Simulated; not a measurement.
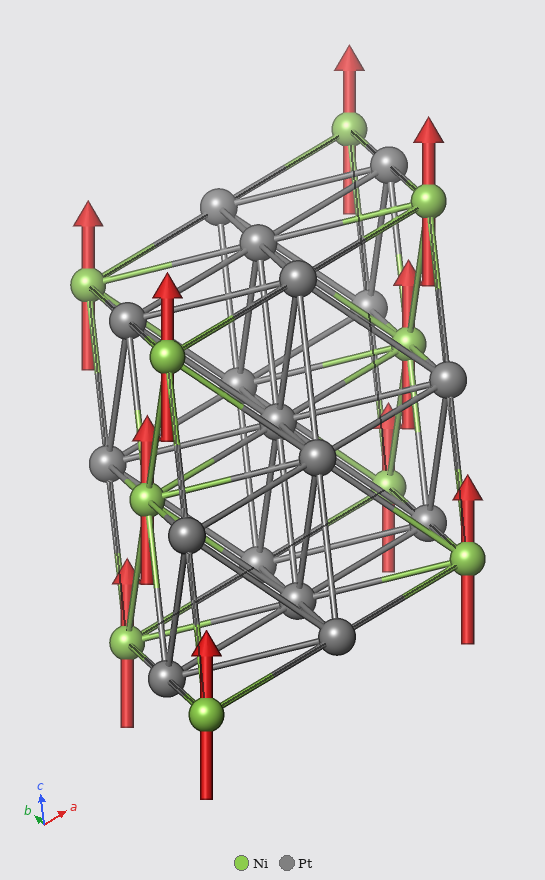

This ball-and-stick model is shown slightly off an axis. The lines enclose the simulation cell; boundary atoms appear with their images. Arrows are the site magnetic moments above 0.25 μB; longer means larger, and red and blue are up and down (without spin-orbit coupling the axis itself is arbitrary).

This is the state reached for NiPt3. The calculation used DFT PBEsol, scalar-relativistic, plane waves, PAW, with a 420 eV plane-wave basis, Brillouin-zone sampling on an 8×8×8 mesh, Gaussian smearing of 0.1 eV, collinear spins.

Question: Describe the spin arrangement.

Answer: Ferromagnetic (within this cell). Site moments: 2 Ni +0.9 μB. The net spin moment of the whole cell is 2.9 μB, including what lies between the atoms and on sites without an arrow.

It goes back to a measured structure from the Crystallography Open Database, with elements exchanged, so it need not be a known form of the compound. Relaxation method: DFT PBEsol, scalar-relativistic, plane waves, PAW.

Cost: the PBEsol cell relaxation behind this (8 atoms in its input) took 9.6 min (wall time) on one thread of Intel Xeon Platinum 8259CL (Skylake/Cascade Lake), with a peak memory of 1.5 GiB. The host was shared with other jobs. The program was a development build.
